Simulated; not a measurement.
## What a change does: single-point calculation on Fe3Co

System: Fe3Co (P4/mmm, 4 atoms in the cell).
Method of run 1: DFT PBEsol, scalar-relativistic, plane waves, PAW, spin-polarised.

The structure derives from a Materials Project entry. Text and figures count atoms from 1; the logs count them from 0 in places.

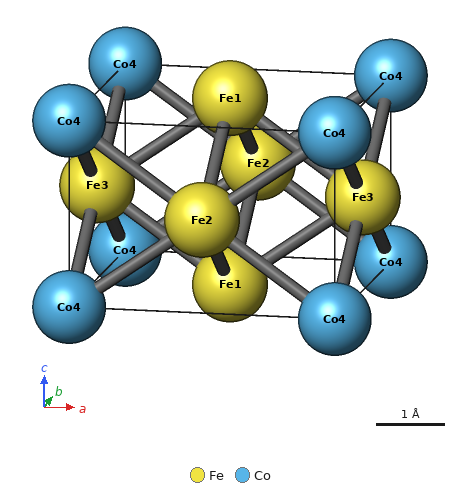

Fig. 1: The structure (ball-and-stick view of the cell of the calculation, seen slightly off an axis; atoms are numbered from 1 in the order of the input). An atom can appear more than once, as a periodic image.

## Input, run 1
```yaml
crystal:
  lattice:
    - [4.023579445, 0.0, 0.0]
    - [0.0, 4.023579445, 0.0]
    - [0.0, 0.0, 2.82770517]
  atoms:
    - { symbol: Fe, position: [0.5, 0.5, 0.0], spin: 4.0 }
    - { symbol: Fe, position: [0.5, 0.0, 0.5], spin: 4.0 }
    - { symbol: Fe, position: [0.0, 0.5, 0.5], spin: 4.0 }
    - { symbol: Co, position: [0.0, 0.0, 0.0], spin: 3.0 }
basis:
  ecutwfc: 420
kpoints:
  mp_grid: { grid: [4, 4, 6] }
hamiltonian:
  xc: pbesol
scf:
  occupations: { method: gaussian, width: 0.1 }
output:
  forces: true
  stress: true
  eigenvalues: true
  populations: true
magnetization:
  spin_polarized: true
```

Launched with:
```bash
dft run input.yaml --threads 1 --pin off --max-ram 2560MiB --backend cpu --events-out ev --progress --plain --runs-dir out
```

Hardware: 1 thread of Intel Xeon (Granite Rapids), 16 GiB of memory available, shared host.

## Output, shortened to warnings, some set-up lines, iterations and results (run 1)
```
Basis set: ecut = 420 eV, 913 PW (Γ), exchange–correlation on 54×54×40 points (8 copies of the dense FFT grid, shifted against one another)
Symmetry: 16 space group operations
k-points: 24 of 96
Initial density: superposition of atomic densities (chi_scale 0.1, normalization cell)
[...]
SCF iter   1: F=—  HF=-18440.600577 eV  |F-HF|=—  |Δ(HF+E_count)|=         —  Δρ=1.89e-1 (↑1.89e-1 ↓7.92e-2)  dr2=5.99e0  dr2_m=6.65e0  M=9.551 μB ∫|m|=9.696 μB  β_m=0.30  …
SCF iter   2: F=—  HF=-18438.050609 eV  |F-HF|=—  |Δ(HF+E_count)|=    2.55e0  Δρ=9.62e-2 (↑9.62e-2 ↓6.39e-2)  dr2=7.17e-1  dr2_m=2.58e0  M=9.672 μB ∫|m|=9.884 μB  β_m=0.46  …
SCF iter   3: F=—  HF=-18438.913168 eV  |F-HF|=—  |Δ(HF+E_count)|=   8.63e-1  Δρ=2.75e-2 (↑2.60e-2 ↓2.75e-2)  dr2=1.80e-2  dr2_m=2.90e-1  M=9.625 μB ∫|m|=9.901 μB  β_m=0.57  …
SCF iter   4: F=—  HF=-18439.468564 eV  |F-HF|=—  |Δ(HF+E_count)|=   5.55e-1  Δρ=2.14e-2 (↑6.71e-3 ↓2.14e-2)  dr2=1.72e-1  dr2_m=4.64e-2  M=9.306 μB ∫|m|=9.672 μB  β_m=0.79  …
SCF iter   5: F=—  HF=-18439.538105 eV  |F-HF|=—  |Δ(HF+E_count)|=   6.95e-2  Δρ=8.46e-3 (↑8.46e-3 ↓7.83e-3)  dr2=8.06e-2  dr2_m=1.86e-3  M=9.155 μB ∫|m|=9.595 μB  β_m=0.80  …
[... 5 lines ...]
SCF iter  11: F=—  HF=-18439.523097 eV  |F-HF|=—  |Δ(HF+E_count)|=   9.72e-6  Δρ=1.87e-4 (↑1.87e-4 ↓1.47e-4)  dr2=2.99e-5  dr2_m=1.07e-6  M=9.057 μB ∫|m|=9.487 μB  β_m=0.94  …
SCF iter  12: F=—  HF=-18439.523095 eV  |F-HF|=—  |Δ(HF+E_count)|=   2.22e-6  Δρ=3.29e-5 (↑3.29e-5 ↓3.14e-5)  dr2=8.40e-7  dr2_m=1.36e-7  M=9.059 μB ∫|m|=9.489 μB  β_m=0.89  …
SCF iter  13: F=—  HF=-18439.523095 eV  |F-HF|=—  |Δ(HF+E_count)|=   1.40e-7  Δρ=9.65e-6 (↑5.53e-6 ↓9.65e-6)  dr2=6.50e-8  dr2_m=4.39e-9  M=9.059 μB ∫|m|=9.489 μB  β_m=0.95  …
SCF iter  14: F=-18439.523095 eV  HF=-18439.523095 eV  |F-HF|=2.12e-8  |Δ(HF+E_count)|=   9.60e-9  Δρ=4.38e-6 (↑3.56e-6 ↓4.38e-6)  dr2=2.17e-8  dr2_m=1.09e-9  M=9.059 μB …
SCF 1 converged in 14 iterations: F = -18439.523095 eV  dr2 = 2.17e-8
SCF converged after 14 iterations
Magnetization: 9.0593 μB (37.0296 up, 27.9704 down)
Absolute magnetization: 9.4892 μB (∫|ρ↑−ρ↓|, with the PAW one-centre terms)
Spin contamination: 0.1431 ħ² per cell (⟨S²⟩ above its minimum at these occupations)
Per-site moments (μB) at R_I (Å): [(2.265701042672303, 1.014303615357774), (2.5703959059966937, 1.014303615357774), (2.5703959059966937, 1.014303615357774), (1.8058020442543126, 1.014303615357774)]
Free energy (F): -18439.523095 eV
Harris-Foulkes:  -18439.523095 eV  (|F-HF|=2.12e-8)
Internal energy: -18439.504082 eV  (E = F + TS)
E sigma→0 (E₀):  -18439.513589 eV
Entropy (-TS):   -0.019013 eV (-4.753 meV/atom)
Fermi energy:    18.252775 eV
--- Per-component energies (eV) ---
  E_band       = -907.057208
  E_kinetic    = 1502.600408
  E_local      = -9137.587638  (includes V_loc(G=0)·N_el)
  E_nonlocal   = 1117.897379
  E_hartree    = 3824.121470
  E_xc         = -507.993211
  E_vxc        = -657.310705  (∫ρ·V_xc dr)
  E_paw        = -5488.721612  (= ΣΔE_a)
  E_vpaw       = -1380.913807  (= ΣTr[D̂ρ^β])
  E_aug_tail   = 0.002333  (compensation charges beyond the density's cutoff)
  E_ewald      = -9750.549235
  E_core_change = 0.726024  (= ΣΔE_core)
  E_smearing   = -0.019013  (= −TS)
  E_closure    = -0.000000  (closes the sum)
  Σ components = -18439.523095   (vs F -18439.523095, Δ=0.00e0)
--- Forces (eV/Å), atoms counted from 1 ---
  atom   1  Fe     0.00000000     0.00000000     0.00000000
  atom   2  Fe     0.00000000    -0.00000000     0.00000000
  atom   3  Fe     0.00000000     0.00000000     0.00000000
  atom   4  Co    -0.00000000     0.00000000     0.00000000
  max |Σ_I F_I| component: 6.61e-29 eV/Å
--- Stress (GPa, compression-positive) ---
       -8.369215       0.000000       0.000000
        0.000000      -8.369215       0.000000
        0.000000       0.000000      -9.097303
  P = ⅓ Tr σ = -8.6119 GPa (-86.119 kbar)
--- Löwdin populations: 4 sites ---
  site symbol       q [e]    m [muB]
     0     Fe     15.8390     2.3129
     1     Fe     15.7593     2.6123
     2     Fe     15.7593     2.6123
     3     Co     16.7343     1.7750
  spilling = 0.013972 (of n_electrons = 65.000000)
```

The input of run 2 differs as follows (lines with − go, lines with + come):
```diff
-    - { symbol: Fe, position: [0.5, 0.5, 0.0], spin: 4.0 }
-    - { symbol: Fe, position: [0.5, 0.0, 0.5], spin: 4.0 }
-    - { symbol: Fe, position: [0.0, 0.5, 0.5], spin: 4.0 }
-    - { symbol: Co, position: [0.0, 0.0, 0.0], spin: 3.0 }
+    - { symbol: Fe, position: [0.5, 0.5, 0.0], spin: 2.49 }
+    - { symbol: Fe, position: [0.5, 0.0, 0.5], spin: 2.83 }
+    - { symbol: Fe, position: [0.0, 0.5, 0.5], spin: 2.83 }
+    - { symbol: Co, position: [0.0, 0.0, 0.0], spin: 1.99 }
-  mp_grid: { grid: [4, 4, 6] }
+  mp_grid: { grid: [10, 10, 14] }
```

What does this change do to the results?

With the same functional and potentials, run 2 lies 14.1 meV per atom lower (other lines of the input change too). The net moment of the cell goes from 9.06 to 9.22 μB. The pressure goes from −8.61 to −7.83 GPa. The SCF takes 15 iterations against 14. The irreducible k-points go from 24 to 168. On the same kind of shared host run 2 took about 5.6 times as long.

## Output, shortened to warnings, some set-up lines, iterations and results (run 2)
```
Basis set: ecut = 420 eV, 913 PW (Γ), exchange–correlation on 54×54×40 points (8 copies of the dense FFT grid, shifted against one another)
Symmetry: 16 space group operations
k-points: 168 of 1400
Initial density: superposition of atomic densities (chi_scale 0.1, normalization cell)
[...]
SCF iter   1: F=—  HF=-18439.724184 eV  |F-HF|=—  |Δ(HF+E_count)|=         —  Δρ=8.60e-2 (↑6.79e-2 ↓8.60e-2)  dr2=5.98e0  dr2_m=3.60e-1  M=8.981 μB ∫|m|=9.109 μB  β_m=0.30  …
SCF iter   2: F=—  HF=-18437.686116 eV  |F-HF|=—  |Δ(HF+E_count)|=    2.04e0  Δρ=4.68e-2 (↑1.29e-2 ↓4.68e-2)  dr2=6.70e-1  dr2_m=2.86e-1  M=9.339 μB ∫|m|=9.550 μB  β_m=0.37  …
SCF iter   3: F=—  HF=-18438.465660 eV  |F-HF|=—  |Δ(HF+E_count)|=   7.80e-1  Δρ=2.04e-2 (↑2.02e-2 ↓2.04e-2)  dr2=3.60e-2  dr2_m=1.51e-1  M=9.389 μB ∫|m|=9.698 μB  β_m=0.62  …
SCF iter   4: F=—  HF=-18439.427023 eV  |F-HF|=—  |Δ(HF+E_count)|=   9.61e-1  Δρ=1.58e-2 (↑1.58e-2 ↓1.24e-2)  dr2=1.60e-1  dr2_m=2.28e-2  M=9.290 μB ∫|m|=9.709 μB  β_m=0.73  …
SCF iter   5: F=—  HF=-18439.563858 eV  |F-HF|=—  |Δ(HF+E_count)|=   1.37e-1  Δρ=1.26e-2 (↑1.26e-2 ↓2.84e-3)  dr2=6.53e-2  dr2_m=1.26e-2  M=9.278 μB ∫|m|=9.729 μB  β_m=0.66  …
[... 6 lines ...]
SCF iter  12: F=—  HF=-18439.579625 eV  |F-HF|=—  |Δ(HF+E_count)|=   3.80e-7  Δρ=2.78e-5 (↑2.78e-5 ↓1.89e-5)  dr2=5.90e-7  dr2_m=3.77e-8  M=9.221 μB ∫|m|=9.694 μB  β_m=0.94  …
SCF iter  13: F=—  HF=-18439.579625 eV  |F-HF|=—  |Δ(HF+E_count)|=   2.35e-8  Δρ=1.57e-5 (↑1.01e-5 ↓1.57e-5)  dr2=1.88e-7  dr2_m=1.38e-8  M=9.221 μB ∫|m|=9.694 μB  β_m=0.96  …
SCF iter  14: F=—  HF=-18439.579625 eV  |F-HF|=—  |Δ(HF+E_count)|=   2.70e-9  Δρ=1.63e-6 (↑7.56e-7 ↓1.63e-6)  dr2=9.51e-10  dr2_m=4.01e-10  M=9.221 μB ∫|m|=9.694 μB  β_m=0.95 …
SCF iter  15: F=-18439.579625 eV  HF=-18439.579625 eV  |F-HF|=5.60e-10  |Δ(HF+E_count)|=  4.37e-11  Δρ=9.29e-7 (↑7.14e-7 ↓9.29e-7)  dr2=6.94e-10  dr2_m=1.04e-10  M=9.221 μB …
SCF 1 converged in 15 iterations: F = -18439.579625 eV  dr2 = 6.94e-10
SCF converged after 15 iterations
Magnetization: 9.2208 μB (37.1104 up, 27.8896 down)
Absolute magnetization: 9.6953 μB (∫|ρ↑−ρ↓|, with the PAW one-centre terms)
Spin contamination: 0.1564 ħ² per cell (⟨S²⟩ above its minimum at these occupations)
Per-site moments (μB) at R_I (Å): [(2.3668188778604553, 1.014303615357774), (2.60986385739497, 1.014303615357774), (2.6098638573949735, 1.014303615357774), (1.808997550293989, 1.014303615357774)]
Free energy (F): -18439.579625 eV
Harris-Foulkes:  -18439.579625 eV  (|F-HF|=5.60e-10)
Internal energy: -18439.567681 eV  (E = F + TS)
E sigma→0 (E₀):  -18439.573653 eV
Entropy (-TS):   -0.011944 eV (-2.986 meV/atom)
Fermi energy:    18.170097 eV
--- Per-component energies (eV) ---
  E_band       = -907.802969
  E_kinetic    = 1502.024364
  E_local      = -9136.464923  (includes V_loc(G=0)·N_el)
  E_nonlocal   = 1118.095269
  E_hartree    = 3823.281942
  E_xc         = -507.962567
  E_vxc        = -657.268342  (∫ρ·V_xc dr)
  E_paw        = -5488.720888  (= ΣΔE_a)
  E_vpaw       = -1380.757518  (= ΣTr[D̂ρ^β])
  E_aug_tail   = 0.002332  (compensation charges beyond the density's cutoff)
  E_ewald      = -9750.549235
  E_core_change = 0.726024  (= ΣΔE_core)
  E_smearing   = -0.011944  (= −TS)
  E_closure    = -0.000000  (closes the sum)
  Σ components = -18439.579625   (vs F -18439.579625, Δ=0.00e0)
--- Forces (eV/Å), atoms counted from 1 ---
  atom   1  Fe     0.00000000     0.00000000     0.00000000
  atom   2  Fe    -0.00000000    -0.00000000     0.00000000
  atom   3  Fe     0.00000000    -0.00000000     0.00000000
  atom   4  Co    -0.00000000     0.00000000     0.00000000
  max |Σ_I F_I| component: 1.29e-28 eV/Å
--- Stress (GPa, compression-positive) ---
       -7.838807       0.000000       0.000000
        0.000000      -7.838807       0.000000
        0.000000       0.000000      -7.812155
  P = ⅓ Tr σ = -7.8299 GPa (-78.299 kbar)
--- Löwdin populations: 4 sites ---
  site symbol       q [e]    m [muB]
     0     Fe     15.8247     2.4202
     1     Fe     15.7555     2.6577
     2     Fe     15.7555     2.6577
     3     Co     16.7317     1.7791
  spilling = 0.014349 (of n_electrons = 65.000000)
```

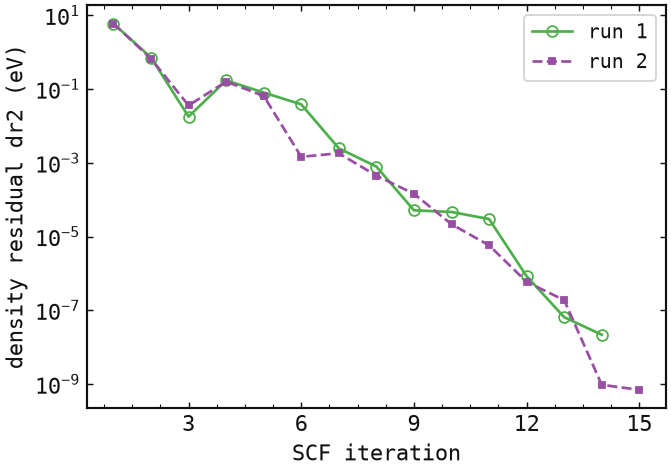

Fig. 2: Convergence of the two runs: density residual dr2 against the SCF iteration. Run 1 takes 14 iterations in all, and run 2 takes 15.

## The two runs side by side

| quantity | run 1 | run 2 |
| --- | --- | --- |
| outcome | converged | converged |
| free energy per atom (eV) | −4609.8808 | −4609.8949 |
| energy per atom, smearing taken to zero (eV) | −4609.8784 | −4609.8934 |
| gap on the mesh (eV) | 0.00 | 0.00 |
| net moment of the cell (μB) | 9.06 | 9.22 |
| absolute moment of the cell (μB) | 9.49 | 9.70 |
| pressure (GPa) | −8.61 | −7.83 |
| largest force (eV/Å) | 0.000 | 0.000 |
| SCF iterations | 14 | 15 |
| irreducible k-points | 24 | 168 |
| plane waves at Γ | 913 | 913 |
| wall time (shared host) | 6.7 s | 38 s |

For run 1: The cell is under a tension of 8.6 GPa at this level, so it is not at its equilibrium volume. For run 2: The cell is under a tension of 7.8 GPa at this level, so it is not at its equilibrium volume.
